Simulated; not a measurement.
# Geometry relaxation of ZrS2 (part 2 of 2)

The same run, continued: ZrS2 (slab, 6 atoms in the cell); DFT PBE+D3(BJ), scalar-relativistic, plane waves, PAW, no spin polarisation; cutoff 420 eV, 12×12×1 k-mesh, Gaussian smearing of 0.02 eV. The structure derives from an entry of the Crystallography Open Database. The input holds or restrains some coordinates. It belongs to a series of runs on one base structure; here: bilayer, upper layer shifted by (0.667, 0.333).

Geometry of the input (Å; fractional positions):
```
3.6482  0.0000  0.0000
-1.8241  3.1594  0.0000
0.0000  0.0000  44.2705
S  0.6667  0.3333  0.3968
Zr 0.0000  0.0000  0.4298
S  0.3333  0.6667  0.4627
S  0.3333  0.6667  0.5373
Zr 0.6667  0.3333  0.5702
S  0.0000  0.0000  0.6032
```

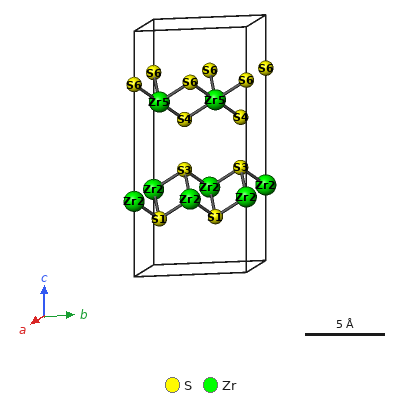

*The geometry at step 1 of the log (ball-and-stick view of the 1 × 2 repeat of the cell, with the vacuum cut short, seen slightly off an axis; atoms are numbered from 1 in the order of the input).*

### Output, continued
```
SCF iter   1: F=—  HF=-11986.946154 eV  |F-HF|=—  |Δ(HF+E_count)|=         —  Δρ=2.82e-3  dr2=5.34e-2  ethr=1.12e-4  ⟨swp⟩=2.9  Hψ=2484  notcnv=0  defer=36
preconditioner: auto → Resta (q_TF=auto, 1.840 Å⁻¹)  ε∞=2.6  [insulator: Δε(μ)=1.038 eV  Ē_g=7.240 eV  σ=0.020 eV  W_gap=1.00  n_scr=24 (ndim 8)  ℏωp=9.3 eV  f_vac=0.708  D(μ)=0.00/eV (n_scr^D=0)  ε∞_Penn≈2.6  vacuum switching on, ρ_ref=3.8e-3 e/Å³]
SCF iter   2: F=—  HF=-11986.943975 eV  |F-HF|=—  |Δ(HF+E_count)|=   2.18e-3  Δρ=1.36e-3  dr2=3.61e-2  ethr=1.11e-4  ⟨swp⟩=2.7  Hψ=885  notcnv=0  defer=36
SCF iter   3: F=—  HF=-11986.940853 eV  |F-HF|=—  |Δ(HF+E_count)|=   3.12e-3  Δρ=1.07e-3  dr2=7.15e-3  ethr=7.51e-5  ⟨swp⟩=2.6  Hψ=924  notcnv=0  defer=36
SCF iter   4: F=—  HF=-11986.940619 eV  |F-HF|=—  |Δ(HF+E_count)|=   2.34e-4  Δρ=4.05e-4  dr2=9.72e-4  ethr=1.49e-5  ⟨swp⟩=2.6  Hψ=899  notcnv=0  defer=36
SCF iter   5: F=—  HF=-11986.940644 eV  |F-HF|=—  |Δ(HF+E_count)|=   2.49e-5  Δρ=1.09e-4  dr2=9.17e-5  ethr=2.02e-6  ⟨swp⟩=3.1  Hψ=1024  notcnv=0  defer=36
SCF iter   6: F=—  HF=-11986.940534 eV  |F-HF|=—  |Δ(HF+E_count)|=   1.10e-4  Δρ=2.66e-5  dr2=4.29e-6  ethr=1.91e-7  ⟨swp⟩=3.0  Hψ=1041  notcnv=0  defer=36
SCF iter   7: F=—  HF=-11986.940534 eV  |F-HF|=—  |Δ(HF+E_count)|=   2.98e-8  Δρ=1.06e-5  dr2=5.31e-7  ethr=8.95e-9  ⟨swp⟩=3.1  Hψ=1156  notcnv=0  defer=36
SCF iter   8: F=—  HF=-11986.940534 eV  |F-HF|=—  |Δ(HF+E_count)|=   1.17e-7  Δρ=3.12e-6  dr2=3.83e-7  ethr=7.17e-10  ⟨swp⟩=24.3  Hψ=6684  notcnv=0
SCF iter   9: F=-11986.940534 eV  HF=-11986.940534 eV  |F-HF|=4.73e-9  |Δ(HF+E_count)|=   2.84e-8  Δρ=1.40e-6  dr2=1.01e-8  ethr=7.17e-10  ⟨swp⟩=12.9  Hψ=4609  notcnv=0
SCF 2 converged in 9 iterations: F = -11986.940534 eV  dr2 = 1.01e-8
  greatest PAW one-centre occupation: 0.995 electrons in one spin orbital (limit 2), on the Zr atom at site 1 (counted from 0), in its partial waves of l = 0
relax step   2: F+E_penalty+E_count = -11986.94053398 eV  Δ(F+E_penalty+E_count) = +1.279e-3 eV  max|allowed force component| = 1.033e-1 eV/Å  Δτ_max = 0.0752 Å  (9 SCF iters, dr2 threshold 3.44e-7 eV, rejected (line search))
SCF iter   1: F=—  HF=-11986.945869 eV  |F-HF|=—  |Δ(HF+E_count)|=         —  Δρ=1.75e-3  dr2=2.04e-2  ethr=4.24e-4  ⟨swp⟩=3.9  Hψ=1381  notcnv=0  defer=35
preconditioner: auto → Resta (q_TF=auto, 1.840 Å⁻¹)  ε∞=2.7  [insulator: Δε(μ)=1.018 eV  Ē_g=7.238 eV  σ=0.020 eV  W_gap=1.00  n_scr=24 (ndim 8)  ℏωp=9.3 eV  f_vac=0.710  D(μ)=0.00/eV (n_scr^D=0)  ε∞_Penn≈2.7  vacuum switching on, ρ_ref=3.8e-3 e/Å³]
SCF iter   2: F=—  HF=-11986.944095 eV  |F-HF|=—  |Δ(HF+E_count)|=   1.77e-3  Δρ=8.47e-4  dr2=1.39e-2  ethr=4.26e-5  ⟨swp⟩=3.8  Hψ=1360  notcnv=0  defer=35
SCF iter   3: F=—  HF=-11986.942889 eV  |F-HF|=—  |Δ(HF+E_count)|=   1.21e-3  Δρ=6.65e-4  dr2=2.78e-3  ethr=2.89e-5  ⟨swp⟩=2.4  Hψ=824  notcnv=0  defer=35
SCF iter   4: F=—  HF=-11986.942788 eV  |F-HF|=—  |Δ(HF+E_count)|=   1.01e-4  Δρ=2.53e-4  dr2=3.60e-4  ethr=5.79e-6  ⟨swp⟩=3.0  Hψ=1018  notcnv=0  defer=35
SCF iter   5: F=—  HF=-11986.942786 eV  |F-HF|=—  |Δ(HF+E_count)|=   2.07e-6  Δρ=7.16e-5  dr2=2.82e-5  ethr=7.50e-7  ⟨swp⟩=3.2  Hψ=1147  notcnv=0  defer=35
SCF iter   6: F=—  HF=-11986.942751 eV  |F-HF|=—  |Δ(HF+E_count)|=   3.51e-5  Δρ=1.59e-5  dr2=1.75e-6  ethr=5.88e-8  ⟨swp⟩=2.9  Hψ=1172  notcnv=0  defer=35
SCF iter   7: F=-11986.942751 eV  HF=-11986.942751 eV  |F-HF|=3.40e-8  |Δ(HF+E_count)|=   7.75e-8  Δρ=5.04e-6  dr2=9.44e-8  ethr=2.08e-10  ⟨swp⟩=21.8  Hψ=7356  notcnv=0
SCF 3 converged in 7 iterations: F = -11986.942751 eV  dr2 = 9.44e-8
relax step   3: F+E_penalty+E_count = -11986.94275110 eV  Δ(F+E_penalty+E_count) = -9.377e-4 eV  max|allowed force component| = 7.763e-3 eV/Å  Δτ_max = 0.0288 Å  (7 SCF iters, accepted)
NSCF: frozen V_eff on 25 k-points
SCF converged after 7 iterations
Free energy (F): -11986.942751 eV
Harris-Foulkes:  -11986.942751 eV  (|F-HF|=3.40e-8)
Internal energy: -11986.942751 eV  (E = F + TS)
E sigma→0 (E₀):  -11986.942751 eV
Fermi energy:    -5.893213 eV
--- Per-component energies (eV) ---
  E_band       = -971.427940
  E_kinetic    = 1093.881357
  E_local      = -133317.577634  (includes V_loc(G=0)·N_el)
  E_nonlocal   = 269.222563
  E_hartree    = 65947.737828
  E_xc         = -713.852168
  E_vxc        = -734.033577  (∫ρ·V_xc dr)
  E_paw        = -8307.687808  (= ΣΔE_a)
  E_vpaw       = -178.425501  (= ΣTr[D̂ρ^β])
  E_aug_tail   = 0.000054  (compensation charges beyond the density's cutoff)
  E_ewald      = 63043.033376
  E_disp       = -1.700319  (pairwise vdW)
  E_smearing   = -0.000000  (= −TS)
  E_closure    = 0.000000  (closes the sum)
  Σ components = -11986.942751   (vs F -11986.942751, Δ=0.00e0)
--- Forces (eV/Å), atoms counted from 1 ---
  atom   1  S     -0.00000000    -0.00000000    -0.00545402
  atom   2  Zr     0.00000000     0.00000000     0.00710430
  atom   3  S      0.00000000     0.00000000    -0.00126625
  atom   4  S     -0.00000000    -0.00000000     0.00163827
  atom   5  Zr    -0.00000000    -0.00000000    -0.00775466
  atom   6  S      0.00000000     0.00000000     0.00578064
  max |Σ_I F_I| component: 4.83e-5 eV/Å
--- 2D stress c σ (N/m, compression-positive) ---
       -0.218853      -0.000000       0.000000
       -0.000000      -0.218853       0.000000
        0.000000       0.000000       0.000000
  P = ½ c Tr σ = -0.2189 N/m
--- Band table (eV; the first three rows and the last of 19) ---
  k-point 0: bands = ["-55.2601", "-55.2599", "-33.3299", "-33.3297", "-33.1720", "-33.1720", "-33.1718", "-33.1718", "-18.9353", "-18.8415", "-17.7901", "-17.6579", "-10.4710", "-9.9988", "-9.0636", "-9.0636", "-9.0415", "-9.0415", "-7.6695", "-6.8841", "-6.4705", "-6.4705", "-6.4000", "-6.4000", "-4.7380", "-4.7380", "-4.7362", "-4.7362", "-3.9813", "-3.6104"]
  k-point 1: bands = ["-55.2587", "-55.2585", "-33.3258", "-33.3256", "-33.1910", "-33.1908", "-33.1760", "-33.1758", "-18.8637", "-18.7688", "-17.7984", "-17.6701", "-10.3853", "-9.9131", "-9.2493", "-9.1653", "-9.0212", "-8.9978", "-7.4636", "-6.9495", "-6.8728", "-6.7400", "-6.6720", "-6.6074", "-4.6726", "-4.6655", "-4.4933", "-4.4808", "-3.8778", "-3.5032"]
  k-point 2: bands = ["-55.2550", "-55.2548", "-33.3146", "-33.3144", "-33.2425", "-33.2423", "-33.1871", "-33.1869", "-18.6650", "-18.5669", "-17.8191", "-17.7015", "-10.1601", "-9.7074", "-9.5295", "-9.3644", "-8.9185", "-8.8911", "-7.8839", "-7.7985", "-7.1725", "-7.0368", "-6.9776", "-6.5530", "-4.7571", "-4.7129", "-4.0108", "-3.9883", "-3.6006", "-3.2585"]
  k-point 18: bands = ["-55.2371", "-55.2369", "-33.3621", "-33.3619", "-33.3615", "-33.3614", "-33.2602", "-33.2601", "-17.8258", "-17.6710", "-17.6707", "-17.6422", "-9.7386", "-9.7386", "-9.6770", "-9.6598", "-9.5279", "-9.5278", "-8.7935", "-8.2555", "-8.2552", "-8.0153", "-8.0151", "-7.8207", "-3.9848", "-3.9846", "-3.3810", "-3.2505", "-3.2504", "-3.0770"]
--- Relaxed structure (3 steps of the walk, 2 accepted, 0 SCFs on fresh bases) ---
  F+E_penalty+E_count = -11986.94275110 eV   max|allowed force component| = 7.763e-3 eV/Å
  cell:  # Å, volume = 510.2611 Å³
    - [3.648157291476657, -2.88675137782247e-11, 0.0]
    - [-1.8240786457133285, 3.1593968914346497, 0.0]
    - [0.0, 0.0, 44.2705330929]
  atoms:
    - { symbol: S, position: [0.6666666666666665, 0.3333333333333333, 0.3962894650259578] }
    - { symbol: Zr, position: [-2.432317089934201e-19, -2.4323170899564266e-19, 0.4292352279284467] }
    - { symbol: S, position: [0.33333333333333326, 0.6666666666666667, 0.46207885754641936] }
    - { symbol: S, position: [0.33333333333333326, 0.6666666666666667, 0.5379208416479784] }
    - { symbol: Zr, position: [0.6666666666666665, 0.3333333333333333, 0.5707653051544617] }
    - { symbol: S, position: [2.401840833806603e-19, 2.401840833828549e-19, 0.6037103026967363] }
```

### Trajectory as extended XYZ (Å, eV, eV/Å), 3 frames, from step=1 to step=3
```
6
Lattice="3.6482 0.0000 0.0000 -1.8241 3.1594 0.0000 0.0000 0.0000 44.2705" Properties=species:S:1:pos:R:3:forces:R:3 step=1 energy=-11986.94181
S     1.8241    1.0531   17.5676    0.0000   0.0000   0.0051
Zr    0.0000    0.0000   19.0265    0.0000   0.0000   0.0436
S     0.0000    2.1063   20.4853    0.0000   0.0000  -0.0743
S     0.0000    2.1063   23.7853    0.0000   0.0000   0.0737
Zr    1.8241    1.0531   25.2441    0.0000   0.0000  -0.0428
S     0.0000    0.0000   26.7029    0.0000   0.0000  -0.0057
6
Lattice="3.6482 0.0000 0.0000 -1.8241 3.1594 0.0000 0.0000 0.0000 44.2705" Properties=species:S:1:pos:R:3:forces:R:3 step=2 energy=-11986.94053 accepted=F
S     1.8241    1.0531   17.5065    0.0000   0.0000  -0.0355
Zr    0.0000    0.0000   18.9631    0.0000   0.0000  -0.0344
S     0.0000    2.1063   20.4100    0.0000   0.0000   0.1033
S     0.0000    2.1063   23.8605    0.0000   0.0000  -0.1025
Zr    1.8241    1.0531   25.3075    0.0000   0.0000   0.0330
S     0.0000    0.0000   26.7640    0.0000   0.0000   0.0361
6
Lattice="3.6482 0.0000 0.0000 -1.8241 3.1594 0.0000 0.0000 0.0000 44.2705" Properties=species:S:1:pos:R:3:forces:R:3 step=3 energy=-11986.94275
S     1.8241    1.0531   17.5439    0.0000   0.0000  -0.0055
Zr    0.0000    0.0000   19.0025    0.0000   0.0000   0.0071
S     0.0000    2.1063   20.4565    0.0000   0.0000  -0.0013
S     0.0000    2.1063   23.8140    0.0000   0.0000   0.0016
Zr    1.8241    1.0531   25.2681    0.0000   0.0000  -0.0078
S     0.0000    0.0000   26.7266    0.0000   0.0000   0.0058
```

### Summary

| quantity | value |
| --- | --- |
| outcome | converged under the restraints of the input |
| electrons treated | 48 |
| free energy | −11986.9428 eV |
| vacuum level above the Fermi level, top face | 5.89 eV |
| vacuum level above the Fermi level, bottom face | 5.89 eV |
| Fermi energy | −5.893 eV |
| gap on the k-point mesh | 1.01 eV |
| gap on the band path | 1.01 eV |
| final volume | 510.26 Å³ |
| vacuum level above the Fermi level (upper face) | 5.89 eV |
| largest force (length of the vector) at the end, held atoms and coordinates included | 0.008 eV/Å |
| hardware | 2 threads of Intel Xeon @ 2.50GHz (Skylake/Cascade Lake), 32 GiB of memory available, shared host |
| wall time | 56 s (CPU time 1.8 min) |
| peak memory | 0.83 GiB |

### Remarks

Notes on the run: the SCF threshold is looser than advised for the printed stress.
